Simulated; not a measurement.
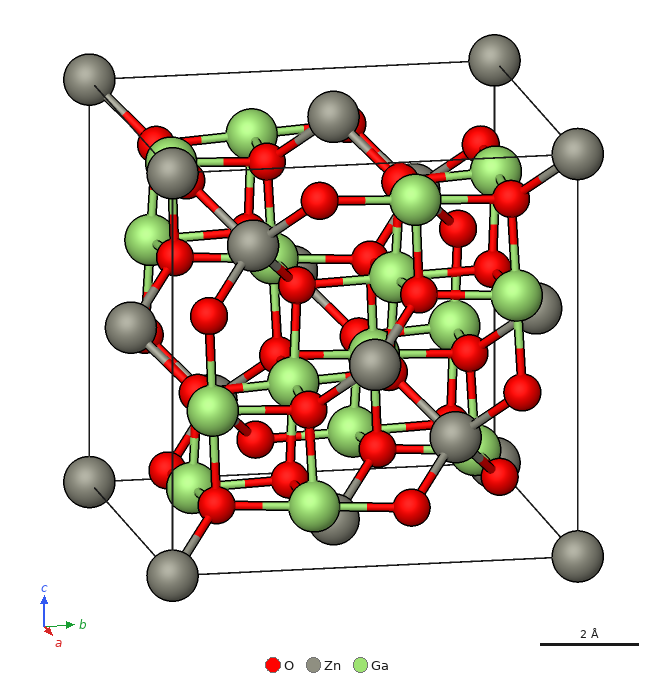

View slightly off an axis, drawn as a ball-and-stick model. The edges of the drawn cell (a repeat of the simulation cell) are marked.

ZnGa2O4, a = 8.45 Å, b = 8.45 Å, c = 8.45 Å, α = 90.00°, β = 90.00°, γ = 90.00°.

Level of theory and settings: DFT PBE, scalar-relativistic, plane waves, PAW, a kinetic-energy cutoff of 420 eV, k-points about 0.64 Å⁻¹ apart, Gaussian smearing of 0.02 eV, no spin polarisation.

What is the electronic character?

A semiconductor at this level, with a gap of 2.38 eV on the k-mesh (the true edges may lie between mesh points, so the gap can be somewhat smaller).

Starting structure: a structure listed in the Materials Project. The atoms were relaxed in a fixed cell with DFT PBE, scalar-relativistic, plane waves, PAW.

Timing: the PBE relaxation behind this (14 atoms in its input) took 3.4 s of wall time on 8 threads of Arm Neoverse V2, with a peak memory of 0.7 GiB. The host was shared with other jobs. The program was a development build.
